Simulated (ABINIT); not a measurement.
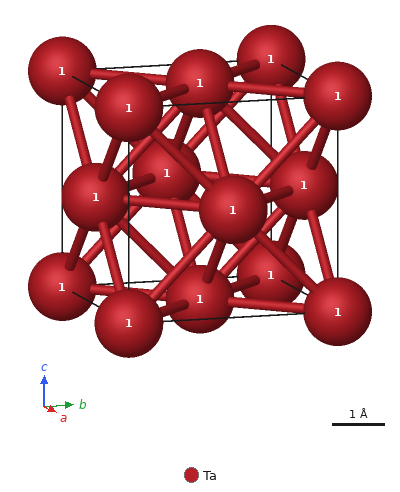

Fig. 1: The input geometry (ball-and-stick view of the cell 4 times as large as that of the calculation, set on its symmetry axes, seen slightly off an axis; atoms are numbered from 1 in the order of the input). An atom can appear more than once, as a periodic image.

Run report: Ta, single-point calculation

- system: Ta (Fm-3m, 1 atom in the cell)
- method: Kohn-Sham DFT of a periodic cell, PBE, JTH PAW PBE v2.0, no spin polarisation (ABINIT 10.8.3)

The structure derives from an entry of the Crystallography Open Database.

**Input file**
```
# Pseudopotentials
pp_dirpath "./"
pseudos "Ta.GGA_PBE-JTH.xml"

# Structure
acell 3*1.0 Angstrom
rprim
     0.0000000000     2.1100000000     2.1100000000
     2.1100000000     0.0000000000     2.1100000000
     2.1100000000     2.1100000000     0.0000000000
ntypat 1
znucl 73
natom 1
typat 1
xred
     0.0000000000     0.0000000000     0.0000000000

# Plane-wave basis
ecut 19.0
pawecutdg 38.0
pawxcdev 0

# k points
kptopt 1
ngkpt 11 11 11
nshiftk 1
shiftk 0.0 0.0 0.0

# Exchange and correlation
ixc 11

# Bands and occupations
nband 11
occopt 3
tsmear 0.1 eV

# SCF cycle
nstep 100
tolvrs 1.0e-9

# Output
iomode 3
prtwf 0
prtden 0
prteig 0
prtebands 0
```

Machine: 1 thread of Arm Neoverse V1, 24 GiB of memory available, shared host.

Launch command:
```bash
abinit run.abi > log 2>&1
```

**What the program printed**
```
.Version 10.8.3 of ABINIT
 Symmetries : space group Fm -3 m (#225); Bravais cF (face-center cubic)
================================================================================
 Values of the parameters that define the memory need of the present run
     intxc =       0    ionmov =       0      iscf =      17    lmnmax =      18
     lnmax =       6     mgfft =      24  mpssoang =       3    mqgrid =    3001
     natom =       1  nloc_mem =       2    nspden =       1   nspinor =       1
    nsppol =       1      nsym =      48    n1xccc =       1    ntypat =       1
    occopt =       3   xclevel =       2
       mpw =         528          nfft =       13824          nkpt =          56
 PAW method is used; the additional fine FFT grid is defined by:
   mgfftf=        32    nfftf =     32768
================================================================================
================================================================================

--------------------------------------------------------------------------------
------------- Echo of variables that govern the present computation ------------
--------------------------------------------------------------------------------
 -outvars: echo values of preprocessed input variables --------
            acell      1.8897261259E+00  1.8897261259E+00  1.8897261259E+00 Bohr
              amu      1.80947900E+02
             ecut      1.90000000E+01 Hartree
                       outvar_i_n : Printing only first  50 k-points.
              ixc          11
                       outvar_i_n : Printing only first  50 k-points.
         kptrlatt       11    0    0      0   11    0      0    0   11
          kptrlen      6.20281753E+01
            natom           1
            nband          11
            ngfft          24      24      24
          ngfftdg          32      32      32
             nkpt          56
            nstep         100
             nsym          48
           ntypat           1
                       prtocc : prtvol=0, do not print more k-points.
           occopt           3
        pawecutdg      3.80000000E+01 Hartree
         pawxcdev           0
           prtden           0
        prtebands           0
           prteig           0
            prtwf           0
            rprim      0.0000000000E+00  2.1100000000E+00  2.1100000000E+00
                       2.1100000000E+00  0.0000000000E+00  2.1100000000E+00
                       2.1100000000E+00  2.1100000000E+00  0.0000000000E+00
          spgroup         225
           tolvrs      1.00000000E-09
           tsmear      3.67493222E-03 Hartree
            typat      1
           useylm           1
                       outvars : Printing only first  50 k-points.
            znucl       73.00000

================================================================================

 chkinp: Checking input parameters for consistency.

================================================================================
== DATASET  1 ==================================================================

--- !DatasetInfo
iteration_state: {dtset: 1, }
dimensions: {natom: 1, nkpt: 56, mband: 11, nsppol: 1, nspinor: 1, nspden: 1, mpw: 528, }
cutoff_energies: {ecut:  19.0, pawecutdg:  38.0, }
electrons: {nelect:   1.30000000E+01, charge:   0.00000000E+00, occopt:   3.00000000E+00, tsmear:   3.67493222E-03, }
meta: {optdriver: 0, ionmov: 0, optcell: 0, iscf: 17, paral_kgb: 0, }
...

 Exchange-correlation functional for the present dataset will be:
  GGA: Perdew-Burke-Ernzerhof functional - ixc=11
  J.P.Perdew, K.Burke, M.Ernzerhof, PRL 77, 3865 (1996)

 Real(R)+Recip(G) space primitive vectors, cartesian coordinates (Bohr,Bohr^-1):
 R(1)=  0.0000000  3.9873221  3.9873221  G(1)= -0.1253974  0.1253974  0.1253974
 R(2)=  3.9873221  0.0000000  3.9873221  G(2)=  0.1253974 -0.1253974  0.1253974
 R(3)=  3.9873221  3.9873221  0.0000000  G(3)=  0.1253974  0.1253974 -0.1253974
 Unit cell volume ucvol=  1.2678678E+02 bohr^3
 Angles (23,13,12)=  6.00000000E+01  6.00000000E+01  6.00000000E+01 degrees

 Coarse grid specifications (used for wave-functions):

 getcut: wavevector=  0.0000  0.0000  0.0000  ngfft=  24  24  24
         ecut(hartree)=     19.000   => boxcut(ratio)=   2.16907

 Fine grid specifications (used for densities):

 getcut: wavevector=  0.0000  0.0000  0.0000  ngfft=  32  32  32
         ecut(hartree)=     38.000   => boxcut(ratio)=   2.04502

--- Pseudopotential description ------------------------------------------------
- pspini: atom type   1  psp file is ./Ta.GGA_PBE-JTH.xml
 Pseudopotential format is: paw10
 basis_size (lnmax)=  6 (lmn_size= 18), orbitals=   0   0   1   1   2   2
 Spheres core radius: rc_sph= 2.41973345
 Shapefunction is SIN type: shapef(r)=[sin(pi*r/rshp)/(pi*r/rshp)]**2
 Radius for shape functions =  2.11065461
 Compensation charge density is not taken into account in XC energy/potential

   9.99818744E+02                                ecore*ucvol(ha*bohr**3)
--------------------------------------------------------------------------------

================================================================================

--- !BeginCycle
iteration_state: {dtset: 1, }
solver: {iscf: 17, nstep: 100, nline: 4, wfoptalg: 10, }
tolerances: {tolvrs: 1.00E-09, }
...

     iter   Etot(hartree)      deltaE(h)  residm     nres2
 ETOT  1  -57.888605989451    -5.789E+01 1.349E+01 2.389E+00
 ETOT  2  -58.967561171442    -1.079E+00 1.279E-01 1.048E+00
 ETOT  3  -58.963144822028     4.416E-03 1.012E-01 1.892E-01
 ETOT  4  -58.962482339176     6.625E-04 9.287E-02 3.233E-03
 ETOT  5  -58.962572073296    -8.973E-05 1.188E-03 2.618E-03
 ETOT  6  -58.962559181015     1.289E-05 4.019E-04 2.080E-05
 ETOT  7  -58.962560149578    -9.686E-07 3.230E-04 9.588E-06
 ETOT  8  -58.962560116514     3.306E-08 1.811E-04 2.445E-07
 ETOT  9  -58.962560119243    -2.729E-09 1.696E-04 7.968E-08
 ETOT 10  -58.962560119406    -1.636E-10 8.847E-05 2.869E-08
 ETOT 11  -58.962560119287     1.190E-10 8.229E-05 9.931E-10

 At SCF step   11       nres2   =  9.93E-10 < tolvrs=  1.00E-09 =>converged.

 Cartesian components of stress tensor (hartree/bohr^3)
  sigma(1 1)= -1.92447037E-05  sigma(3 2)=  0.00000000E+00
  sigma(2 2)= -1.92447037E-05  sigma(3 1)=  0.00000000E+00
  sigma(3 3)= -1.92447037E-05  sigma(2 1)=  0.00000000E+00

--- !ResultsGS
iteration_state: {dtset: 1, }
comment   : Summary of ground state results
lattice_vectors:
- [  0.0000000,   3.9873221,   3.9873221, ]
- [  3.9873221,   0.0000000,   3.9873221, ]
- [  3.9873221,   3.9873221,   0.0000000, ]
lattice_lengths: [   5.63893,    5.63893,    5.63893, ]
lattice_angles: [ 60.000,  60.000,  60.000, ] # degrees, (23, 13, 12)
lattice_volume:   1.2678678E+02
convergence: {deltae:  1.190E-10, res2:  9.931E-10, residm:  8.229E-05, diffor: null, }
etotal    :  -5.89625601E+01
entropy   :   0.00000000E+00
fermie    :   4.86018195E-02
cartesian_stress_tensor: # hartree/bohr^3
- [ -1.92447037E-05,   0.00000000E+00,   0.00000000E+00, ]
- [  0.00000000E+00,  -1.92447037E-05,   0.00000000E+00, ]
- [  0.00000000E+00,   0.00000000E+00,  -1.92447037E-05, ]
pressure_GPa:   5.6620E-01
xred      :
- [  0.0000E+00,   0.0000E+00,   0.0000E+00, Ta]
cartesian_forces: # hartree/bohr
- [ -0.00000000E+00,  -0.00000000E+00,  -0.00000000E+00, ]
force_length_stats: {min:   0.00000000E+00, max:   0.00000000E+00, mean:   0.00000000E+00, }
...

 Integrated electronic density in atomic spheres:
 ------------------------------------------------
 Atom  Sphere_radius  Integrated_density
    1        2.41973         10.54851383

================================================================================

 ----iterations are completed or convergence reached----

 Mean square residual over all n,k,spin=   15.813E-08; max=  82.285E-06
 reduced coordinates (array xred) for    1 atoms
       0.000000000000      0.000000000000      0.000000000000
 rms dE/dt=  0.0000E+00; max dE/dt=  0.0000E+00; dE/dt below (all hartree)
    1       0.000000000000      0.000000000000      0.000000000000

 cartesian coordinates (angstrom) at end:
    1      0.00000000000000     0.00000000000000     0.00000000000000

 cartesian forces (hartree/bohr) at end:
    1     -0.00000000000000    -0.00000000000000    -0.00000000000000
 frms,max,avg= 0.0000000E+00 0.0000000E+00   0.000E+00  0.000E+00  0.000E+00 h/b

 cartesian forces (eV/Angstrom) at end:
    1     -0.00000000000000    -0.00000000000000    -0.00000000000000
 frms,max,avg= 0.0000000E+00 0.0000000E+00   0.000E+00  0.000E+00  0.000E+00 e/A
 length scales=  1.889726125908  1.889726125908  1.889726125908 bohr
              =  1.000000000000  1.000000000000  1.000000000000 angstroms
 Fermi (or HOMO) energy (hartree) =   0.04860   Average Vxc (hartree)=  -0.45409
 Eigenvalues (hartree) for nkpt=  56  k points:
 kpt#   1, nband= 11, wtk=  0.00075, kpt=  0.0000  0.0000  0.0000 (reduced coord)
  -2.43838   -1.18768   -1.18768   -1.18768   -0.25073    0.06463    0.06463    0.06463
   0.17486    0.17486    0.50416
      occupation numbers for kpt#   1
   2.00000    2.00000    2.00000    2.00000    2.00000    0.02518    0.02518    0.02518
   0.00000    0.00000    0.00000
 prteigrs : prtvol=0 or 1, do not print more k-points.

--- !EnergyTerms
iteration_state     : {dtset: 1, }
comment             : Components of total free energy in Hartree
kinetic             :  5.91812654637190E+00
hartree             :  8.04666158379938E+00
xc                  : -8.14095079683509E+00
Ewald energy        : -4.85815834603484E+01
psp_core            :  7.88582819153602E+00
local_psp           : -7.91392296168740E+00
PAW spherical_terms : -1.61750914821065E+01
internal            : -5.89609323792702E+01
'-kT*entropy'       : -1.61347752674502E-03
total_energy        : -5.89625458567969E+01
total_energy_eV     : -1.60445260935567E+03
...

--- !EnergyTermsDC
iteration_state     : {dtset: 1, }
comment             : '"Double-counting" decomposition of free energy'
band_energy         : -1.22831503749990E+01
Ewald energy        : -4.85815834603484E+01
psp_core            :  7.88582819153602E+00
xc_dc               : -1.22041339798115E+01
PAW spherical_terms :  6.22209298186259E+00
internal            : -5.89609466417603E+01
'-kT*entropy'       : -1.61347752674502E-03
total_energy_dc     : -5.89625601192870E+01
total_energy_dc_eV  : -1.60445299745779E+03
...

--- !EnergyTermsWithPAWCore
iteration_state     : {dtset: 1, }
comment             : 'Components of total free energy, including PAW core contributions'
Total energy        : -1.56049080466067E+04
Total energy DC     : -1.56049080608692E+04
Total energy (eV)   : -4.24631180189232E+05
Total energy DC (eV): -4.24631180577334E+05
...

 Cartesian components of stress tensor (hartree/bohr^3)
  sigma(1 1)= -1.92447037E-05  sigma(3 2)=  0.00000000E+00
  sigma(2 2)= -1.92447037E-05  sigma(3 1)=  0.00000000E+00
  sigma(3 3)= -1.92447037E-05  sigma(2 1)=  0.00000000E+00

-Cartesian components of stress tensor (GPa)         [Pressure=  5.6620E-01 GPa]
- sigma(1 1)= -5.66198729E-01  sigma(3 2)=  0.00000000E+00
- sigma(2 2)= -5.66198729E-01  sigma(3 1)=  0.00000000E+00
- sigma(3 3)= -5.66198729E-01  sigma(2 1)=  0.00000000E+00

== END DATASET(S) ==============================================================
================================================================================

 -outvars: echo values of variables after computation  --------
            acell      1.8897261259E+00  1.8897261259E+00  1.8897261259E+00 Bohr
           etotal     -5.8962560119E+01
            fcart     -0.0000000000E+00 -0.0000000000E+00 -0.0000000000E+00
            rprim      0.0000000000E+00  2.1100000000E+00  2.1100000000E+00
                       2.1100000000E+00  0.0000000000E+00  2.1100000000E+00
                       2.1100000000E+00  2.1100000000E+00  0.0000000000E+00
           strten     -1.9244703652E-05 -1.9244703652E-05 -1.9244703652E-05
                       0.0000000000E+00  0.0000000000E+00  0.0000000000E+00
 Calculation completed.
```

**Summary**

```tsv
quantity	value
outcome	converged
space group (tolerance 0.01 Å)	Fm-3m (225)
electrons treated	13
free energy	−1604.4530 eV
Fermi energy	1.323 eV
gap on the k-point mesh	none (metallic)
pressure	0.57 GPa
largest force (length of the vector)	under 0.001 eV/Å
wall time	11 s
peak memory	0.09 GiB
```

**Remarks**

Spin–orbit coupling is left out, which matters for Ta.
